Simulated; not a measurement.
## Geometry relaxation of W (part 1 of 4)

The run: geometry relaxation of W (slab, 17 atoms in the cell). Method and program: DFT PBE+D3(BJ), scalar-relativistic, plane waves, PAW, spin-polarised.

The structure derives from an entry of the Crystallography Open Database. The input holds or restrains some coordinates. Figures and captions count atoms from 1; the log counts them from 0 in places.

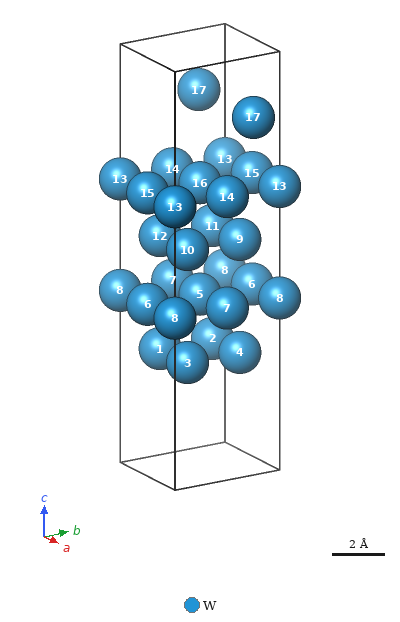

*The structure as given in the input (spheres-only view of the cell of the calculation, with the vacuum cut short, seen slightly off an axis; atoms are numbered from 1 in the order of the input). An atom can appear more than once, as a periodic image.*

**Input**
```yaml
crystal:
  lattice:
    - [5.4723966476, 0.0, 0.0]
    - [-1.8241322159, 5.1594250385, 0.0]
    - [0.0, 0.0, 25.7022897284]
  atoms:
    - { symbol: W, position: [0.25, 0.25, 0.3307098351] }
    - { symbol: W, position: [0.25, 0.75, 0.3307098351] }
    - { symbol: W, position: [0.75, 0.25, 0.3307098351] }
    - { symbol: W, position: [0.75, 0.75, 0.3307098351] }
    - { symbol: W, position: [0.5, 0.5, 0.4176319187] }
    - { symbol: W, position: [0.5, 0.0, 0.4176319187] }
    - { symbol: W, position: [0.0, 0.5, 0.4176319187] }
    - { symbol: W, position: [0.0, 0.0, 0.4176319187] }
    - { symbol: W, position: [0.75, 0.75, 0.505017285] }
    - { symbol: W, position: [0.75, 0.25, 0.505017285] }
    - { symbol: W, position: [0.25, 0.75, 0.505017285] }
    - { symbol: W, position: [0.25, 0.25, 0.505017285] }
    - { symbol: W, position: [0.0, 0.0, 0.5896310433] }
    - { symbol: W, position: [0.0, 0.5, 0.5896310433] }
    - { symbol: W, position: [0.5, 0.0, 0.5896310433] }
    - { symbol: W, position: [0.5, 0.5, 0.5896310433] }
    - { symbol: W, position: [0.0, 0.75, 0.7040177393], spin: 4.0 }
basis:
  ecutwfc: 420
kpoints:
  mp_grid: { grid: [6, 6, 1] }
hamiltonian:
  xc: pbe
  dispersion: d3bj
scf:
  occupations: { method: gaussian, width: 0.1 }
output:
  forces: true
  eigenvalues: true
  populations: true
  write_density: true
  write_potential: true
  elf: true
  volumetric_format: npy
magnetization:
  spin_polarized: true
relax:
  adjacent_minimum: "off"
  f_tol: 0.03
  max_steps: 70
  constraints: [{ sites: [0, 1, 2, 3, 4, 5, 6, 7] }]
efield:
  axis: 3
  dipole_correction: true
```

Run as:
```bash
dft run input.yaml --threads 4 --pin off --max-ram 10240MiB --backend cpu --events-out ev --progress --plain --runs-dir out
```

**Output**
```
Engine: dft, x86_64-unknown-linux-gnu
Pseudopotentials: kind: paw
Pseudopotential: W, paw, valence charge 14, recommended cutoff 420 eV (normal), W.paw
Functional definition: PBE
  parameter kappa = 0.804
  parameter beta = 0.06672455060314922
  exchange = pbe_x(kappa = kappa, mu = beta*pi^2/3)
  correlation = pbe_c(beta = beta)
Crystal: 17 atoms, lattice volume = 725.689 Å³
Basis set: ecut = 420 eV, 14177 PW (Γ), exchange–correlation on 80×80×360 points (8 copies of the dense FFT grid, shifted against one another)
Bands: 146, of which v1, the nominal top of the filled ones, is band 119 counted from 1 (118 counted from 0)
Symmetry: 2 space group operations
k-points: 20 of 36
Non-local potential: W, projectors of the file, l = 0: 3, l = 1: 2, l = 2: 2, l = 3: 1
PAW form: soft (Blöchl's): semilocal exchange-correlation on the pseudo side does not see the compensation charge
PAW one-centre angular grid: W, 590 points (default); XC on 64 Gauss nodes
Initial density: superposition of atomic densities (neutral atoms: chi_scale 0, normalization atom)
Starting moments: Σ|m| = 4 μB on 1 of 17 sites
Initial wavefunctions: pseudopotential atomic-orbital guess
Functional: x = pbe(κ = 0.804, μ = 0.2195149727645171), c = pbe(β = 0.06672455060314922)
SCF iter   1: F=—  HF=-176540.951790 eV  |F-HF|=—  |Δ(HF+E_count)|=         —  Δρ=2.28e-2 (↑2.28e-2 ↓1.98e-2)  dr2=9.84e1  dr2_m=1.89e-1  M=3.257 μB ∫|m|=3.801 μB  β_m=1.00  ethr=3.10e-3  p=0.000 e·Å  D=1.53e-6 V/Å  ΔV_dip=-0.00 eV  dr2_dipole=7.59e0  V_vac-E_F(+/−)=6.87/6.87 eV  ⟨swp⟩=9.2  Hψ=28386  notcnv=0
Mixer restart at iter 1: flushing history
efield: sawtooth ramp at fractional position 0.9674 (placed from the atoms, in the widest stretch of the axis that holds none; the zero of the levels goes with the place), width 0.1000; the density the first Hamiltonian is built on has a dipole p = 0.000 e·Å; the dipole correction subtracts the counter field D = 1.53e-6 V/Å, which shifts the + side's vacuum level by -0.00 eV against the − side's; the planar-averaged density in the ramp window peaks in size at 4.1e-6 e/Å³
preconditioner: auto → LDOS  [metal: Δε(μ)=0.006 eV  Ē_g=5.014 eV  σ=0.100 eV  W_gap=0.03  n_scr=126 (ndim 8)  ℏωp=13.9 eV  f_vac=0.522  D(μ)=17.87/eV (n_scr^D=112)]
spin=Collinear: LDOS preconditioning applied to the charge; magnetization (m = ρ↑ − ρ↓) channel mixes plain (no charge-response kernel on spin).
SCF iter   2: F=—  HF=-176535.995454 eV  |F-HF|=—  |Δ(HF+E_count)|=    4.96e0  Δρ=1.42e-2 (↑1.37e-2 ↓1.42e-2)  dr2=5.12e1  dr2_m=8.40e-3  M=3.368 μB ∫|m|=4.115 μB  β_m=0.51  ethr=3.10e-3  p=0.039 e·Å  D=9.70e-3 V/Å  ΔV_dip=-0.25 eV  dr2_dipole=7.75e0  V_vac-E_F(+/−)=6.03/6.28 eV  ⟨swp⟩=2.1  Hψ=9010  notcnv=0  defer=601
density mixer auto → msr1: a metal under ldos (density of states about μ 1.63 of a free-electron gas's, 126 screened modes)
SCF iter   3: F=—  HF=-176532.636328 eV  |F-HF|=—  |Δ(HF+E_count)|=    3.36e0  Δρ=8.02e-3 (↑6.71e-3 ↓8.02e-3)  dr2=2.96e0  dr2_m=2.63e-1  M=3.507 μB ∫|m|=4.530 μB  β_m=0.60  ethr=3.10e-3  p=0.204 e·Å  D=5.10e-2 V/Å  ΔV_dip=-1.31 eV  dr2_dipole=1.35e0  V_vac-E_F(+/−)=3.95/5.26 eV  ⟨swp⟩=6.0  Hψ=13682  notcnv=0  defer=603
SCF iter   4: F=—  HF=-176532.925687 eV  |F-HF|=—  |Δ(HF+E_count)|=   2.89e-1  Δρ=4.01e-3 (↑4.01e-3 ↓2.76e-3)  dr2=1.43e-1  dr2_m=6.17e-2  M=3.742 μB ∫|m|=4.731 μB  β_m=0.61  ethr=1.24e-3  p=0.234 e·Å  D=5.83e-2 V/Å  ΔV_dip=-1.50 eV  dr2_dipole=1.57e-3  V_vac-E_F(+/−)=3.60/5.10 eV  ⟨swp⟩=3.2  Hψ=7782  notcnv=0  defer=679
SCF iter   5: F=—  HF=-176533.070874 eV  |F-HF|=—  |Δ(HF+E_count)|=         —  Δρ=3.40e-3 (↑3.40e-3 ↓1.59e-3)  dr2=1.26e-1  dr2_m=3.76e-2  M=4.005 μB ∫|m|=5.032 μB  β_m=0.61  ethr=5.99e-5  p=0.232 e·Å  D=5.79e-2 V/Å  ΔV_dip=-1.49 eV  dr2_dipole=4.86e-2  V_vac-E_F(+/−)=3.58/5.07 eV  ⟨swp⟩=3.4  Hψ=10989  notcnv=0  defer=677
SCF iter   6: F=—  HF=-176533.102799 eV  |F-HF|=—  |Δ(HF+E_count)|=   3.19e-2  Δρ=1.06e-3 (↑1.06e-3 ↓6.35e-4)  dr2=2.36e-2  dr2_m=3.67e-3  M=4.001 μB ∫|m|=5.071 μB  β_m=0.73  ethr=5.28e-5  p=0.220 e·Å  D=5.49e-2 V/Å  ΔV_dip=-1.41 eV  dr2_dipole=1.10e-2  V_vac-E_F(+/−)=3.63/5.04 eV  ⟨swp⟩=2.4  Hψ=9289  notcnv=0  defer=680
SCF iter   7: F=—  HF=-176533.116563 eV  |F-HF|=—  |Δ(HF+E_count)|=   1.38e-2  Δρ=3.54e-4 (↑3.54e-4 ↓2.14e-4)  dr2=3.50e-3  dr2_m=4.17e-4  M=4.020 μB ∫|m|=5.137 μB  β_m=0.80  ethr=9.93e-6  p=0.215 e·Å  D=5.35e-2 V/Å  ΔV_dip=-1.38 eV  dr2_dipole=2.30e-3  V_vac-E_F(+/−)=3.60/4.98 eV  ⟨swp⟩=3.0  Hψ=10346  notcnv=0  defer=679
SCF iter   8: F=—  HF=-176533.118178 eV  |F-HF|=—  |Δ(HF+E_count)|=   1.62e-3  Δρ=6.92e-5 (↑6.92e-5 ↓6.16e-5)  dr2=3.75e-4  dr2_m=1.04e-5  M=4.021 μB ∫|m|=5.169 μB  β_m=0.77  ethr=1.47e-6  p=0.209 e·Å  D=5.21e-2 V/Å  ΔV_dip=-1.34 eV  dr2_dipole=2.34e-4  V_vac-E_F(+/−)=3.60/4.94 eV  ⟨swp⟩=3.1  Hψ=9537  notcnv=0  defer=678
SCF iter   9: F=—  HF=-176533.118175 eV  |F-HF|=—  |Δ(HF+E_count)|=   3.85e-6  Δρ=3.32e-5 (↑3.32e-5 ↓2.78e-5)  dr2=5.96e-5  dr2_m=1.88e-6  M=4.018 μB ∫|m|=5.175 μB  β_m=0.71  ethr=1.58e-7  p=0.207 e·Å  D=5.16e-2 V/Å  ΔV_dip=-1.33 eV  dr2_dipole=1.78e-5  V_vac-E_F(+/−)=3.61/4.93 eV  ⟨swp⟩=3.3  Hψ=11510  notcnv=0  defer=679
SCF iter  10: F=-176533.118170 eV  HF=-176533.118171 eV  |F-HF|=1.00e-6  |Δ(HF+E_count)|=   3.46e-6  Δρ=1.73e-5 (↑1.73e-5 ↓1.19e-5)  dr2=6.97e-6  dr2_m=8.63e-7  M=4.016 μB ∫|m|=5.176 μB  ethr=9.45e-9  p=0.206 e·Å  D=5.13e-2 V/Å  ΔV_dip=-1.32 eV  dr2_dipole=5.73e-8  V_vac-E_F(+/−)=3.61/4.93 eV  ⟨swp⟩=27.3  Hψ=68721  notcnv=0
SCF 1 converged in 10 iterations: F = -176533.118170 eV  dr2 = 6.97e-6
  greatest PAW one-centre occupation: 1.000 electrons in one spin orbital (limit 2), on the W atom at site 16 (counted from 0), in its partial waves of l = 0
relax step   1: F+E_penalty+E_count = -176533.11817012 eV  Δ(F+E_penalty+E_count) = +0.000e0 eV  max|allowed force component| = 2.792e0 eV/Å  Δτ_max = 0.0000 Å  (10 SCF iters, dr2 threshold 2.25e-5 eV, accepted)
Initial density: handed on by an earlier stage of this run
Starting moments: Σ|m| = 4 μB on 1 of 17 sites; this step starts from the density that it was given
Initial wavefunctions: those handed on with the density
iter 1 solved again at ethr=2.59e-4 eV; its pass at ethr=3.10e-3 eV (dr2=6.17e-1 eV) is discarded
SCF iter   1: F=—  HF=-176533.741316 eV  |F-HF|=—  |Δ(HF+E_count)|=         —  Δρ=8.12e-3 (↑8.12e-3 ↓7.53e-3)  dr2=6.41e-1  dr2_m=3.55e-1  M=3.226 μB ∫|m|=4.639 μB  β_m=1.00  ethr=2.59e-4  p=0.206 e·Å  D=5.13e-2 V/Å  ΔV_dip=-1.32 eV  dr2_dipole=4.87e-3  V_vac-E_F(+/−)=3.61/4.93 eV  ⟨swp⟩=2.2  Hψ=18387  notcnv=0  defer=628
efield: sawtooth ramp at fractional position 0.9674 (handed on by an earlier solve), width 0.1000; the density the first Hamiltonian is built on has a dipole p = 0.206 e·Å; the dipole correction subtracts the counter field D = 5.13e-2 V/Å, which shifts the + side's vacuum level by -1.32 eV against the − side's; the planar-averaged density in the ramp window peaks in size at 3.4e-6 e/Å³
preconditioner: auto → LDOS  [metal: Δε(μ)=0.005 eV  Ē_g=4.570 eV  σ=0.100 eV  W_gap=0.03  n_scr=126 (ndim 8)  ℏωp=13.9 eV  f_vac=0.531  D(μ)=13.54/eV (n_scr^D=76)]
spin=Collinear: LDOS preconditioning applied to the charge; magnetization (m = ρ↑ − ρ↓) channel mixes plain (no charge-response kernel on spin).
SCF iter   2: F=—  HF=-176533.980473 eV  |F-HF|=—  |Δ(HF+E_count)|=   2.39e-1  Δρ=2.68e-3 (↑2.68e-3 ↓1.96e-3)  dr2=2.84e-1  dr2_m=8.99e-3  M=2.962 μB ∫|m|=4.448 μB  β_m=0.34  ethr=2.59e-4  p=0.216 e·Å  D=5.38e-2 V/Å  ΔV_dip=-1.38 eV  dr2_dipole=3.89e-3  V_vac-E_F(+/−)=3.54/4.92 eV  ⟨swp⟩=3.1  Hψ=9971  notcnv=0  defer=647
density mixer auto → msr1: a metal under ldos (density of states about μ 1.49 of a free-electron gas's, 126 screened modes)
SCF iter   3: F=—  HF=-176533.909517 eV  |F-HF|=—  |Δ(HF+E_count)|=   7.10e-2  Δρ=1.84e-3 (↑1.44e-3 ↓1.84e-3)  dr2=5.40e-2  dr2_m=1.12e-2  M=3.000 μB ∫|m|=4.476 μB  β_m=0.52  ethr=1.20e-4  p=0.224 e·Å  D=5.59e-2 V/Å  ΔV_dip=-1.44 eV  dr2_dipole=1.03e-3  V_vac-E_F(+/−)=3.48/4.92 eV  ⟨swp⟩=2.5  Hψ=8771  notcnv=0  defer=664
SCF iter   4: F=—  HF=-176533.911773 eV  |F-HF|=—  |Δ(HF+E_count)|=   2.26e-3  Δρ=5.07e-4 (↑5.07e-4 ↓4.98e-4)  dr2=2.93e-3  dr2_m=1.33e-3  M=3.173 μB ∫|m|=4.605 μB  β_m=0.71  ethr=2.27e-5  p=0.227 e·Å  D=5.66e-2 V/Å  ΔV_dip=-1.45 eV  dr2_dipole=1.28e-3  V_vac-E_F(+/−)=3.47/4.92 eV  ⟨swp⟩=2.3  Hψ=9133  notcnv=0  defer=666
SCF iter   5: F=—  HF=-176533.913716 eV  |F-HF|=—  |Δ(HF+E_count)|=   1.94e-3  Δρ=2.85e-4 (↑2.85e-4 ↓2.62e-4)  dr2=5.05e-4  dr2_m=4.43e-4  M=3.194 μB ∫|m|=4.630 μB  β_m=0.86  ethr=1.23e-6  p=0.225 e·Å  D=5.61e-2 V/Å  ΔV_dip=-1.44 eV  dr2_dipole=2.89e-4  V_vac-E_F(+/−)=3.48/4.92 eV  ⟨swp⟩=2.7  Hψ=9337  notcnv=0  defer=665
SCF iter   6: F=—  HF=-176533.914253 eV  |F-HF|=—  |Δ(HF+E_count)|=   5.37e-4  Δρ=5.82e-5 (↑3.55e-5 ↓5.82e-5)  dr2=3.34e-4  dr2_m=5.03e-6  M=3.207 μB ∫|m|=4.648 μB  β_m=0.78  ethr=2.12e-7  p=0.223 e·Å  D=5.56e-2 V/Å  ΔV_dip=-1.43 eV  dr2_dipole=1.24e-4  V_vac-E_F(+/−)=3.49/4.92 eV  ⟨swp⟩=3.1  Hψ=10991  notcnv=0  defer=664
SCF iter   7: F=-176533.914137 eV  HF=-176533.914245 eV  |F-HF|=1.09e-4  |Δ(HF+E_count)|=   7.38e-6  Δρ=3.18e-5 (↑1.20e-5 ↓3.18e-5)  dr2=8.25e-5  dr2_m=2.08e-6  M=3.209 μB ∫|m|=4.651 μB  β_m=0.78  ethr=4.20e-8  p=0.223 e·Å  D=5.55e-2 V/Å  ΔV_dip=-1.43 eV  dr2_dipole=3.57e-5  V_vac-E_F(+/−)=3.49/4.92 eV  ⟨swp⟩=25.0  Hψ=67097  notcnv=0
SCF iter   8: F=-176533.914228 eV  HF=-176533.914249 eV  |F-HF|=2.08e-5  |Δ(HF+E_count)|=   3.37e-6  Δρ=1.24e-5 (↑7.05e-6 ↓1.24e-5)  dr2=1.55e-5  dr2_m=3.11e-7  M=3.211 μB ∫|m|=4.654 μB  ethr=3.47e-8  p=0.223 e·Å  D=5.55e-2 V/Å  ΔV_dip=-1.43 eV  dr2_dipole=7.31e-6  V_vac-E_F(+/−)=3.49/4.92 eV  ⟨swp⟩=14.8  Hψ=53922  notcnv=0
SCF 2 converged in 8 iterations: F = -176533.914228 eV  dr2 = 1.55e-5
relax step   2: F+E_penalty+E_count = -176533.91422807 eV  Δ(F+E_penalty+E_count) = -7.961e-1 eV  max|allowed force component| = 3.533e0 eV/Å  Δτ_max = 0.1949 Å  (8 SCF iters, dr2 threshold 1.00e-4 eV, accepted)
[... from here on the SCF iterations and repeated set-up lines of each step are left out, up to the last step ...]
SCF 3 converged in 8 iterations: F = -176534.847823 eV  dr2 = 2.24e-6
relax step   3: F+E_penalty+E_count = -176534.84782271 eV  Δ(F+E_penalty+E_count) = -9.336e-1 eV  max|allowed force component| = 4.632e0 eV/Å  Δτ_max = 0.1949 Å  (8 SCF iters, dr2 threshold 1.00e-4 eV, accepted)
SCF 4 converged in 11 iterations: F = -176535.869856 eV  dr2 = 1.49e-5
relax step   4: F+E_penalty+E_count = -176535.86985568 eV  Δ(F+E_penalty+E_count) = -1.022e0 eV  max|allowed force component| = 4.112e0 eV/Å  Δτ_max = 0.1949 Å  (11 SCF iters, dr2 threshold 1.00e-4 eV, accepted)
SCF 5 converged in 10 iterations: F = -176536.452957 eV  dr2 = 4.28e-7
relax step   5: F+E_penalty+E_count = -176536.45295739 eV  Δ(F+E_penalty+E_count) = -5.831e-1 eV  max|allowed force component| = 9.638e-1 eV/Å  Δτ_max = 0.1916 Å  (10 SCF iters, dr2 threshold 1.00e-4 eV, accepted)
SCF 6 converged in 9 iterations: F = -176536.740756 eV  dr2 = 8.62e-7
relax step   6: F+E_penalty+E_count = -176536.74075559 eV  Δ(F+E_penalty+E_count) = -2.878e-1 eV  max|allowed force component| = 4.177e-1 eV/Å  Δτ_max = 0.1949 Å  (9 SCF iters, dr2 threshold 5.81e-5 eV, accepted)
SCF 7 converged in 8 iterations: F = -176536.777583 eV  dr2 = 2.95e-8
relax step   7: F+E_penalty+E_count = -176536.77758297 eV  Δ(F+E_penalty+E_count) = -3.683e-2 eV  max|allowed force component| = 1.129e-1 eV/Å  Δτ_max = 0.0355 Å  (8 SCF iters, dr2 threshold 1.09e-5 eV, accepted)
SCF 8 converged in 10 iterations: F = -176536.768149 eV  dr2 = 1.95e-8
relax step   8: F+E_penalty+E_count = -176536.76814872 eV  Δ(F+E_penalty+E_count) = +9.434e-3 eV  max|allowed force component| = 7.745e-1 eV/Å  Δτ_max = 0.0534 Å  (10 SCF iters, dr2 threshold 9.31e-7 eV, rejected (line search))
```

Timing: a run of the PBE+D3(BJ) relaxation behind this (17 atoms in its input) took 27 min on 4 threads of Intel Xeon Platinum 8375C (Ice Lake), with a peak memory of 4.3 GiB. The host was shared, and the program was a development build.
